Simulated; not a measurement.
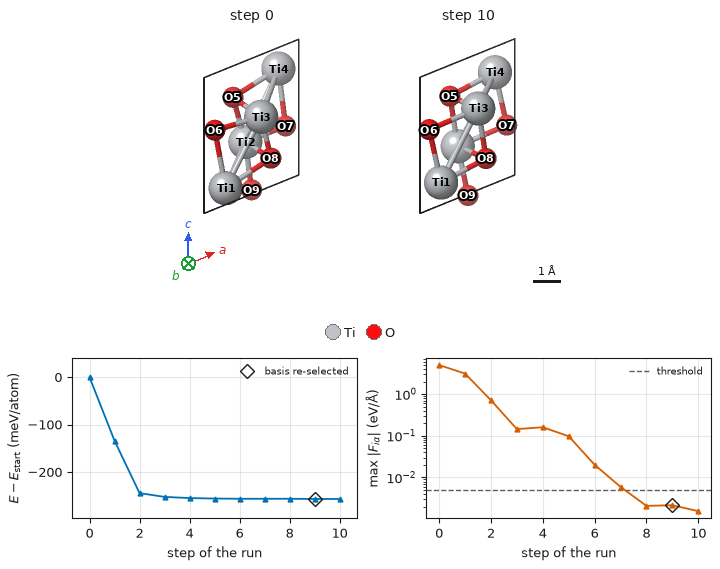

First and last geometry of a relaxation of crystalline Ti4O5 (set up in P1), with the history of the run. Style: ball-and-stick. Shown: the cell of the calculation, reduced to other axes, along the b axis. Lengths and directions refer to the drawn axes.

Case: cure: more steps.

Computed with DFT PBE, scalar-relativistic, plane waves, PAW. Set-up: plane-wave cutoff 420 eV; k-point mesh 6 × 6 × 6; occupations gaussian; smearing width 0.1 eV; no spin polarisation; cell and atoms relaxed; force threshold 0.005 eV/Å; at most 100 steps.

### What do the curves and the structures tell?

The run was cut off at its time limit before it had confirmed the relaxation, so the last structure need not be the relaxed one. Ti3 moves most relative to the cell: 0.34 Å along [0 −2 3]. Largest moves by element: Ti 0.34 Å, O 0.23 Å. The volume changes by +1.0 %, with a 4.151 → 4.165 Å (+0.4 %), b = c 5.115 → 5.133 Å (+0.3 %). Some distances before and after: Ti3–O9 2.497 → 2.015 Å, Ti2–Ti3 2.756 → 3.210 Å, Ti3–O8 1.732 → 2.116 Å, Ti2–O7 1.754 → 2.092 Å. Bond angles that change, for instance: Ti1–O9–Ti2 107.5° → 90.0°, Ti1–O7–Ti3 161.6° → 177.7°, Ti1–O9–Ti4 166.7° → 180.0°. The space group (tolerance 0.01 Å) goes from P1 (No. 1) to I4/m (No. 87). Over 9 accepted moves (10 points after the start) the energy falls by 257 meV per atom. The largest force component goes from 5 to 0.0016 eV/Å. The pressure goes from 17.84 to −0.03 GPa. The SCF was repeated once at an unchanged geometry on a basis and grid sized afresh for the cell, which shifted the energy by 0.5 meV per atom at most.

Cost: the PBE cell relaxation behind this (9 atoms in its input) was stopped at its time limit after 11 min of wall time on 2 threads of Intel Xeon at 2.5 GHz (Skylake/Cascade Lake), with a peak memory of 0.65 GiB. Launch command: `dft run input.yaml --threads 2 --pin off --max-ram 5120MiB --backend cpu --events-out ev --progress --plain --runs-dir out`. The host was shared with other jobs. The program was a development build.
